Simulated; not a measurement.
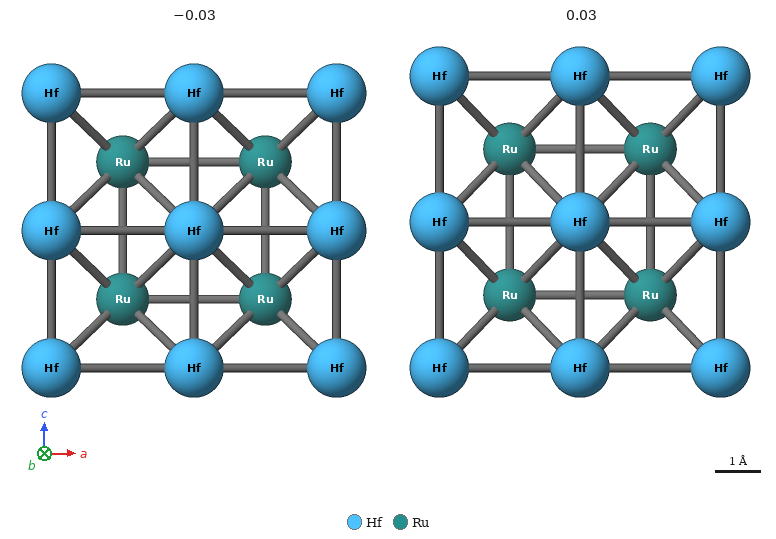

Solid HfRu (set up in Pm-3m), under uniaxial strain along c (a, b relaxed, atoms fixed by symmetry), with energies (extrapolated to zero smearing) counted from the relaxed crystal, which is the row at zero. The picture shows the first and the last member. Style: ball-and-stick. Shown: the cell of the calculation, repeated 2 × 1 × 2 with one cell outlined, along the b axis.

Computed with an electronic-structure code: DFT PBEsol, scalar-relativistic, plane waves, PAW. Set-up: plane-wave cutoff 420 eV; k-point mesh 16 × 16 × 16; occupations gaussian; smearing width 0.1 eV; no spin polarisation; force threshold 0.008 eV/Å.

```tsv
strain	energy (meV/atom)	a (Å)	c (Å)
−0.03	16.80	3.231	3.113
−0.02	7.29	3.223	3.145
−0.01	1.76	3.216	3.177
0.0	0.00	3.209	3.209
0.01	?	?	?
0.02	6.75	3.194	3.273
0.03	14.81	3.186	3.305
```

Fill in the missing row.

Answer. A parabola through three neighbouring rows (0.0, 0.02, 0.03) gives, with Lagrange weights, (0.3333)(0.00) + (1.0000)(6.75) + (−0.3333)(14.81) = 1.81 meV/atom. The calculation gives 1.75 meV/atom (a = 3.201 Å, c = 3.241 Å). The estimate is 0.06 meV/atom too high. From the first member to the last: Hf–Hf 3.113 → 3.305 Å, Ru–Ru 3.113 → 3.305 Å, Hf–Hf 3.231 → 3.186 Å.

The whole series:

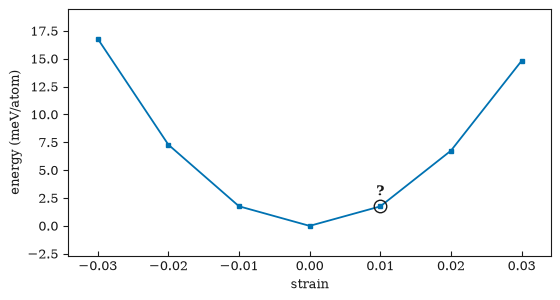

Each member starts from this one structure; whether another phase lies lower wasn't checked.

Wall-clock times with 2 atoms in the input, where recorded: PBEsol single point, 7.7 s on one thread of Arm Neoverse V1; PBEsol cell relaxation (6 runs), 26 to 28 s each on one thread of AMD EPYC 9R45 (Zen 5). Launch command: `dft run input.yaml --threads 1 --pin off --max-ram 2560MiB --backend cpu --events-out ev --progress --plain --runs-dir out`. This isn't a like-for-like benchmark. The hosts were shared, and the program was a development build.
